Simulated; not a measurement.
## EuMg2Bi2: density-of-states calculation (part 2 of 2)

EuMg2Bi2 (P-3m1, 5 atoms in the cell); DFT PBE+U, spin-orbit coupling, plane waves, PAW, Ueff = 6 eV on Eu f; cutoff 420 eV, 6×6×4 k-mesh, Gaussian smearing of 0.05 eV. The structure derives from an entry of the Crystallography Open Database.

Geometry of the input (Å; fractional positions):
```
4.8447  0.0000  0.0000
-2.4223  4.1956  0.0000
0.0000  0.0000  7.9131
Eu 0.0000  0.0000  0.0000
Mg 0.6667  0.3333  0.6272
Mg 0.3333  0.6667  0.3728
Bi 0.6667  0.3333  0.2489
Bi 0.3333  0.6667  0.7511
```

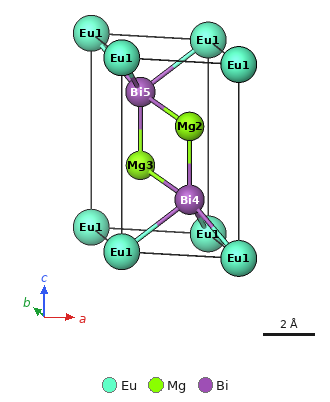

Fig. 1: The input geometry (ball-and-stick view of the cell of the calculation, seen slightly off an axis; atoms are numbered from 1 in the order of the input). An atom can appear more than once, as a periodic image.

Output, continued
```
  k-point 1: bands = ["-68.4433", "-68.4429", "-68.4412", "-68.4407", "-35.3904", "-35.3895", "-35.3878", "-35.3868", "-35.1041", "-35.1015", "-35.1013", "-35.1013", "-35.1005", "-35.0988", "-35.0985", "-35.0977", "-32.8373", "-29.7044", "-15.5373", "-15.5365", "-15.5348", "-15.5348", "-15.5345", "-15.5338", "-15.5334", "-15.5334", "-13.8951", "-13.1935", "-12.5707", "-12.5684", "-12.5599", "-12.5594", "-12.5570", "-12.5558", "-12.5552", "-12.5528", "-12.5476", "-12.5454", "-12.5441", "-12.5439", "-10.5942", "-9.4821", "-8.9087", "-8.3387", "-2.7363", "-2.7344", "-2.2743", "-2.2538", "3.9857", "4.0521", "5.3466", "5.4243", "5.5083", "5.5502", "5.6489", "5.7399", "5.8569", "5.9806", "6.1199", "6.3553", "6.4559", "7.1810", "7.2920", "7.3271", "7.4332", "8.1707", "8.2606", "8.7545", "8.7970", "9.3455", "9.4529", "9.9717", "9.9810", "10.3781", "10.4974", "10.5346", "10.7031", "11.0678", "11.1176", "11.3537", "11.4297", "11.9508"]
  k-point 2: bands = ["-68.4433", "-68.4429", "-68.4412", "-68.4407", "-35.3904", "-35.3895", "-35.3878", "-35.3868", "-35.1041", "-35.1015", "-35.1013", "-35.1013", "-35.1005", "-35.0988", "-35.0985", "-35.0977", "-32.8373", "-29.7044", "-15.5374", "-15.5364", "-15.5351", "-15.5346", "-15.5346", "-15.5339", "-15.5332", "-15.5331", "-13.8951", "-13.1935", "-12.5700", "-12.5675", "-12.5606", "-12.5599", "-12.5571", "-12.5561", "-12.5557", "-12.5520", "-12.5477", "-12.5456", "-12.5443", "-12.5436", "-10.5942", "-9.4822", "-8.9090", "-8.3387", "-2.5502", "-2.5316", "-2.4877", "-2.4846", "4.4719", "4.5764", "5.1568", "5.2491", "5.4176", "5.4214", "5.5458", "5.7035", "5.7251", "5.7408", "5.9725", "6.6766", "6.6875", "6.6954", "6.9021", "7.3631", "7.5235", "7.8115", "7.9316", "8.7217", "8.8390", "9.5966", "9.6556", "9.8890", "9.9134", "10.3764", "10.4120", "11.2040", "11.5345", "11.7560", "11.8001", "11.9120", "11.9518", "12.1446"]
  k-point 23: bands = ["-68.4431", "-68.4431", "-68.4410", "-68.4410", "-35.3891", "-35.3891", "-35.3882", "-35.3882", "-35.1034", "-35.1031", "-35.1011", "-35.1007", "-35.0999", "-35.0991", "-35.0986", "-35.0979", "-32.8363", "-29.7026", "-15.5359", "-15.5356", "-15.5342", "-15.5341", "-15.5336", "-15.5332", "-15.5321", "-15.5310", "-13.9104", "-13.2015", "-12.5696", "-12.5693", "-12.5679", "-12.5615", "-12.5565", "-12.5552", "-12.5454", "-12.5444", "-12.5430", "-12.5424", "-12.5421", "-12.5318", "-10.6463", "-9.5073", "-8.8791", "-8.4174", "-2.1101", "-2.1096", "-2.0946", "-2.0885", "3.9307", "3.9708", "4.3212", "4.3406", "4.8564", "4.9071", "5.3466", "5.4660", "5.5479", "5.6382", "5.6844", "5.7145", "5.7283", "5.8245", "5.9790", "6.4945", "6.5098", "6.7960", "6.7980", "9.5229", "9.5277", "9.7596", "9.7863", "10.6690", "11.1173", "11.1226", "11.3394", "11.6442", "11.8539", "11.8897", "11.9531", "12.0009", "12.2851", "12.3512"]
Occupation matrices written to [file]
--- Löwdin populations: 5 sites ---
  site symbol       q [e]
     0     Eu     16.8187
     1     Mg      8.7171
     2     Mg      8.7171
     3     Bi     16.1870
     4     Bi     16.1870
  spilling = 0.005569 (of n_electrons = 67.000000)
--- Occupation matrices: 1 shell (run DFT+U table (all-electron-ortho-atomic); ε = 2.21e-3) ---
  Eu0 f_4F: site group D3d (-3m)
  Eu0 f_4F spinor Tr n = 6.9956  λ = 0.000 0.001 0.001 0.001 0.002 0.002 0.002 0.997 0.997 0.998 0.999 0.999 0.999 0.999  [7× z3 0.14 E1/2u(0.71) | 7× y(3x2-y2) 0.14 E1/2u(0.71)]
  Tr n, λ and their labels are of the run-group-symmetrised matrices; stabiliser: 12 of 24 elements of G0×{1,Θ} (closed), max defect 2.4e-15 at τ = 4.7e-4
```

File populations.tsv
```
# site	symbol	l	j	q
# orbitals = lowdin
# n_electrons = 67.000000
# spilling = 0.005569
# projection_atom_Eu: [Kr 4d10] 4f7 5s2 5p6 5d0 6s2
# projection_atom_Mg: [He] 2s2 2p6 3s2
# projection_atom_Bi: [Xe 4f14] 5d10 6s2 6p3
0	Eu	0_5S	0.5	1.980721
0	Eu	0_6S	0.5	0.437442
0	Eu	1_5P	0.5	1.996577
0	Eu	1_5P	1.5	3.990477
0	Eu	2_5D	1.5	0.595921
0	Eu	2_5D	2.5	0.818604
0	Eu	3_4F	2.5	3.292133
0	Eu	3_4F	3.5	3.706776
1	Mg	0_2S	0.5	1.996572
1	Mg	0_3S	0.5	0.720600
1	Mg	1_2P	0.5	1.999971
1	Mg	1_2P	1.5	3.999942
2	Mg	0_2S	0.5	1.996572
2	Mg	0_3S	0.5	0.720600
2	Mg	1_2P	0.5	1.999971
2	Mg	1_2P	1.5	3.999942
3	Bi	0_6S	0.5	1.762967
3	Bi	1_6P	0.5	1.595296
3	Bi	1_6P	1.5	2.836487
3	Bi	2_5D	1.5	3.997670
3	Bi	2_5D	2.5	5.994618
4	Bi	0_6S	0.5	1.762967
4	Bi	1_6P	0.5	1.595296
4	Bi	1_6P	1.5	2.836487
4	Bi	2_5D	1.5	3.997670
4	Bi	2_5D	2.5	5.994618
```

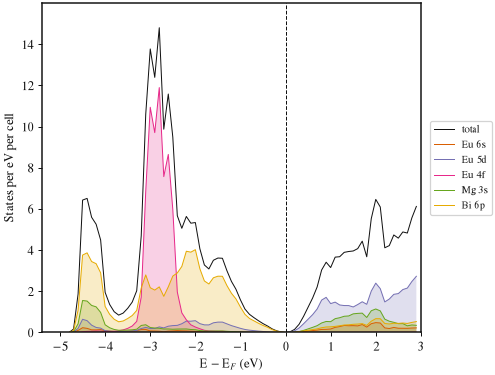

Fig. 2: Density of states (projected on Löwdin-orthogonalised atomic shells), with energies from the Fermi level.

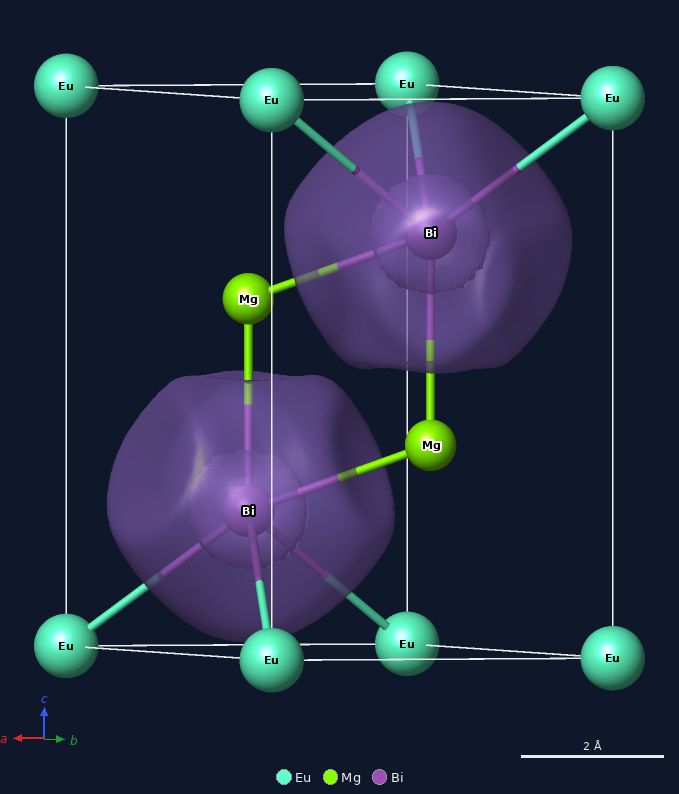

Fig. 3: Isosurface of the electron localisation function at 0.4 (purple), seen at an oblique angle. Core shells and regions of very low density are left out. Sticks mark near contacts. The outline is the calculation cell. Profiles from the grid: Mg–Bi (2.96 Å): the ELF is about 0.65 at the midpoint. Eu–Bi (3.42 Å): the ELF peaks at about 0.55 in the valence shell of Bi, 1.4 Å from its nucleus, and drops to about 0.10 between the two atoms (no shared electron pair). The fields are those of the smooth PAW valence density.

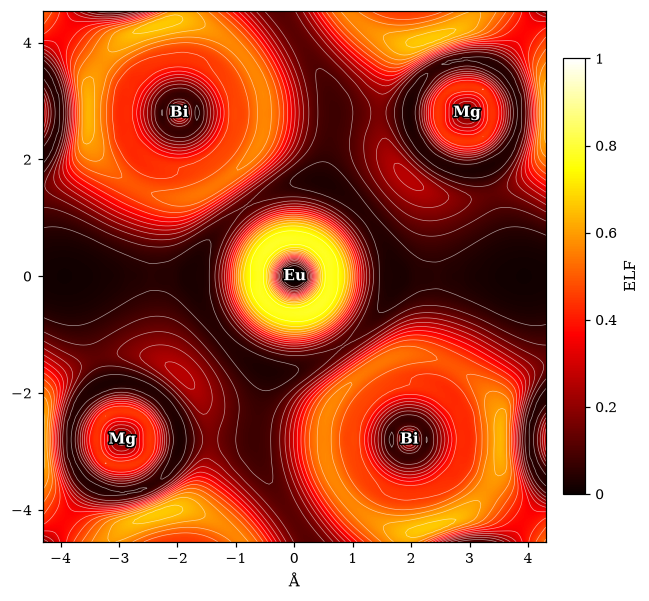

Fig. 4: ELF on the (110) plane of the calculation cell. Atoms in the plane: Eu, Mg and Bi. Eu–Bi (3.42 Å): the ELF peaks at about 0.55 in the valence shell of Bi, 1.4 Å from its nucleus, and drops to about 0.10 between the two atoms; no shared electron pair. The strong features right at Eu lie inside the PAW spheres (semicore, d or f shells) and say nothing about bonding.

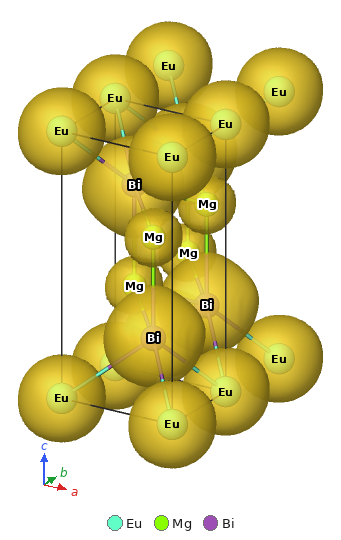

Fig. 5: Isosurface of the valence charge density (pseudo) at 0.2 e/Å³ (yellow), seen slightly off an axis. Sticks mark near contacts. The outline is the calculation cell. At this value the density breaks into separate islands; it holds about 85 % of the electrons treated as valence (semicore included). It is pinched off along the Mg–Bi (2.96 Å) and Eu–Bi (3.42 Å) contacts. On the grid the lowest density along these lines, outside the cores, is 0.15 e/Å³ (Mg–Bi, 2.96 Å) and 0.13 e/Å³ (Eu–Bi, 3.42 Å).

Summary

```tsv
quantity	value
outcome	converged
space group (tolerance 0.01 Å)	P-3m1 (164)
electrons treated	67
free energy	−37502.8797 eV
Fermi energy	8.458 eV
gap on the k-point mesh	none (metallic)
net moment of the cell	6.97 μB
integrated absolute moment	7.19 μB
pressure	0.02 GPa
largest force (length of the vector)	0.015 eV/Å
hardware	4 threads of Arm Neoverse V2, 24 GiB of memory available, shared host
wall time	47 s (CPU time 3.1 min)
peak memory	1.9 GiB
```

Notes

The program warns: the SCF threshold is looser than advised for the printed stress.
